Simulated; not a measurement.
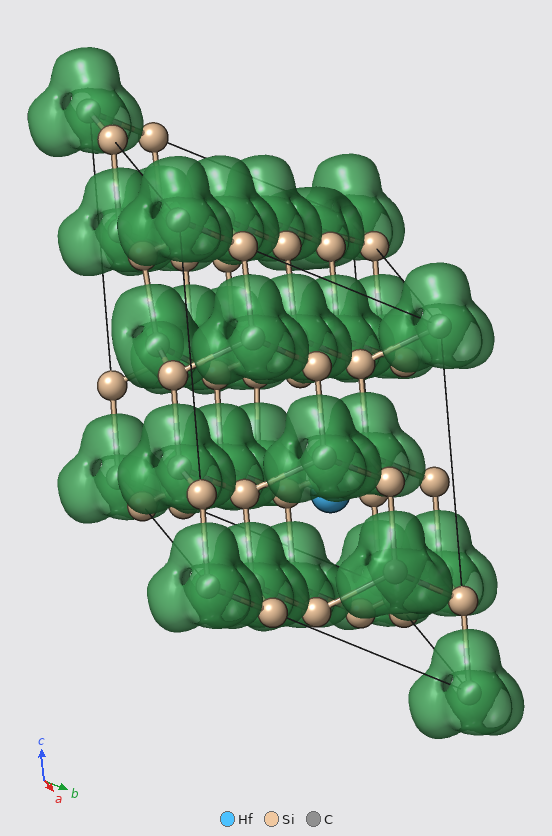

Figure 1: HfSi$_{15}$C$_{16}$ (cell with a defect). Isosurface of the electron localisation function at 0.7 (green), seen slightly off an axis. Only the valence region is drawn (cores and ρ < 0.01 e/Å³ removed). Sticks mark near contacts.

Computed with DFT PBEsol, scalar-relativistic, plane waves, PAW.

Core electrons are frozen (PAW), and the valence fields are smoothed inside the atomic spheres.

```
Hf Si C
1.0
    -4.35679   -4.35679    4.35679
     4.35679   -4.35679   -4.35679
     4.35679    4.35679    4.35679
Hf Si C
1 15 16
Direct
  0.25000 0.75000 0.25000
  0.99639 0.75000 0.50203
  0.50203 0.49639 0.25000
  0.25000 0.49639 0.50203
  0.99797 0.49797 0.74436
  0.75000 0.75000 0.75000
  0.50203 0.75000 0.99639
  0.99639 0.00203 0.25000
  0.75000 0.25000 0.25000
  0.50361 0.25564 0.50361
  0.25000 0.25000 0.75000
  0.99797 0.24436 0.99797
  0.74436 0.49797 0.99797
  0.75564 0.00361 0.50361
  0.50361 0.00361 0.75564
  0.25000 0.00203 0.99639
  0.25000 0.47431 0.25000
  0.99836 0.49836 0.49624
  0.50164 0.24788 0.25000
  0.25000 0.24788 0.50164
  0.00376 0.25212 0.75212
  0.75212 0.50376 0.75212
  0.49624 0.49836 0.99836
  0.97431 0.75000 0.25000
  0.74788 0.00164 0.25000
  0.52569 0.02569 0.52569
  0.25000 0.00164 0.74788
  0.99836 0.99624 0.99836
  0.75212 0.25212 0.00376
  0.74788 0.75000 0.50164
  0.50164 0.75000 0.74788
  0.25000 0.75000 0.97431
```

### What do the ELF domains correspond to?

At this value the surface marks out 16 regions on C in which the atom's valence shell and bonds are merged, counted in one cell of 32 atoms. Regions shared between cells count once.

Values along some short contacts:
Si–C (1.85 Å): the ELF peaks at about 0.90 between the atoms; localised, covalent bonding. Hf–C (2.08 Å): the ELF peaks at about 0.85 in the valence shell of C, 0.7 Å from its nucleus, and is about 0.35 at the midpoint.

### Does the calculation make it a metal, or give it a gap?

It is gapped, with a Kohn–Sham gap of 2.3 eV at the computed k-points, an upper bound to the gap of this method.

The PBEsol relaxation behind this (32 atoms in its input) took 9.5 s on 8 threads of Arm Neoverse V1, with a peak memory of 0.75 GiB. The command was `dft run input.yaml --threads 8 --pin off --max-ram 16384MiB --backend cpu --events-out ev --progress --plain --runs-dir out`. The host was shared, so the time is rough. The program was a development build.
